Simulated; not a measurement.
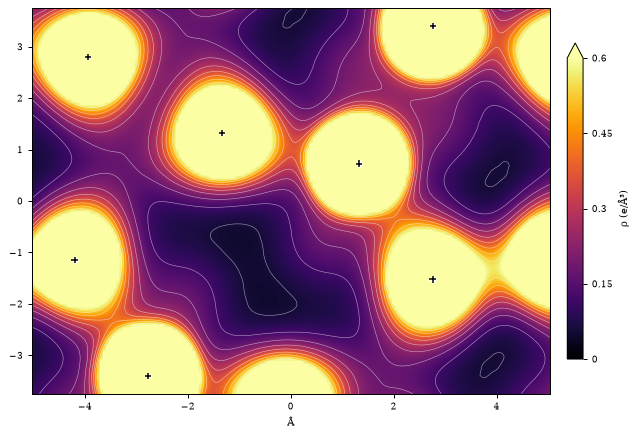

The valence charge density (pseudo) on a plane through atoms (crosses mark nuclei in the plane).

Computed with DFT PBE, scalar-relativistic, plane waves, PAW.

Candidates:
A. NbAs2, a = 9.37 Å, b = 3.40 Å, c = 7.80 Å, α = 90.00°, β = 119.42°, γ = 90.00°. Space group C2/m; computed pressure about 3 GPa in this cell.
B. TiAl3, a = 7.45 Å, b = 7.45 Å, c = 7.45 Å, α = 109.32°, β = 109.55°, γ = 109.55°. Space group I4/mmm; a cell that goes back to a database of computed crystals (as listed there, or changed since), not necessarily the ambient phase; computed without spin polarisation.
C. ZnS, a = 3.84 Å, b = 3.84 Å, c = 6.30 Å, α = 90.00°, β = 90.00°, γ = 120.00°. Space group P6₃mc; a cell that goes back to a database of computed crystals (as listed there, or changed since), not necessarily the ambient phase.

Q: Which system is this?

A: Candidate A: NbAs2 on the (010) plane of the conventional cell, which holds Nb and As. Nb–As (2.67 Å): the density is about 0.42 e/Å³ at the midpoint. Nb–As (2.73 Å): ρ is about 0.38 e/Å³ halfway.

Wall times: PBE single point (2 runs, 6 to 20 atoms), 28 to 34 s each on 1 to 4 threads; PBE cell relaxation (4 atoms), 35 s on one thread. They ran on various AMD EPYC, Arm Neoverse and Intel Xeon processors. The times give a sense of scale, and aren't a controlled comparison. The hosts were shared, so the times are rough. The program was a development build.
